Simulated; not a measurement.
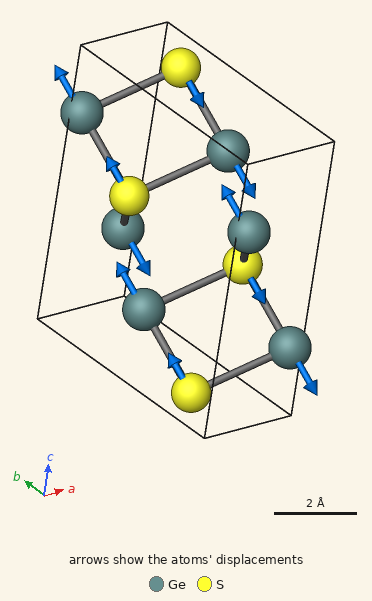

One vibrational mode of a crystal of GeS at the zone centre of a doubled cell. The blue arrows give the relative displacements of the atoms. The picture is a ball-and-stick view of the cell of the calculation, seen from a free direction.

The calculation used DFT PBE+D3(BJ), scalar-relativistic, plane waves, PAW.

Input
```yaml
crystal:
  lattice:
    - [3.8317909231, 0.0, 0.0]
    - [1.9158954615, 5.3076323383, -3.8199294904]
    - [1.9158954615, 5.3076323383, 3.8199294904]
  atoms:
    - { symbol: Ge, position: [0.869117008, 0.505882992, 0.755882992] }
    - { symbol: Ge, position: [0.869117008, 0.005882992, 0.255882992] }
    - { symbol: Ge, position: [0.130882992, 0.994117008, 0.744117008] }
    - { symbol: Ge, position: [0.130882992, 0.494117008, 0.244117008] }
    - { symbol: S, position: [0.6444952621, 0.7305047379, 0.9805047379] }
    - { symbol: S, position: [0.6444952621, 0.2305047379, 0.4805047379] }
    - { symbol: S, position: [0.3555047379, 0.7694952621, 0.5194952621] }
    - { symbol: S, position: [0.3555047379, 0.2694952621, 0.0194952621] }
basis:
  ecutwfc: 420
kpoints:
  mp_grid: { grid: [10, 10, 10] }
hamiltonian:
  xc: pbe
  dispersion: d3bj
scf:
  occupations: { method: gaussian, width: 0.03 }
output:
  eigenvalues: true
phonons:
  method: fd
  supercell: [1, 1, 1]
  amplitude: 0.02
  eigenvectors: true
  dielectric: false
```

Launched with:
```bash
dft run input.yaml --threads 2 --pin off --max-ram 5120MiB --backend cpu --events-out ev --progress --plain --runs-dir out
```

Frequencies are those without the non-analytic (LO–TO) term.

> What mode is this, and where does it lie in the spectrum?

This is a non-degenerate mode at 3.10 THz, level 7 of 15, counted from below (3 lower levels are imaginary, so the structure is unstable) (the three translations aside). All motion is along [1 −1 −1] of the drawn cell; atoms of one kind move against one another, with no net shift of any sublattice; it mainly bends the Ge–S bonds; the kinetic energy is shared as Ge 78 %, S 22 %. It repeats in both halves of the doubled cell: it is a zone-centre mode of the crystal.

Timing: the PBE+D3(BJ) phonon run behind this took 11 min (wall time) on 2 threads of Arm Neoverse V1, with a peak memory of 1.8 GiB. The host was shared, so the time is rough. The program was a development build.
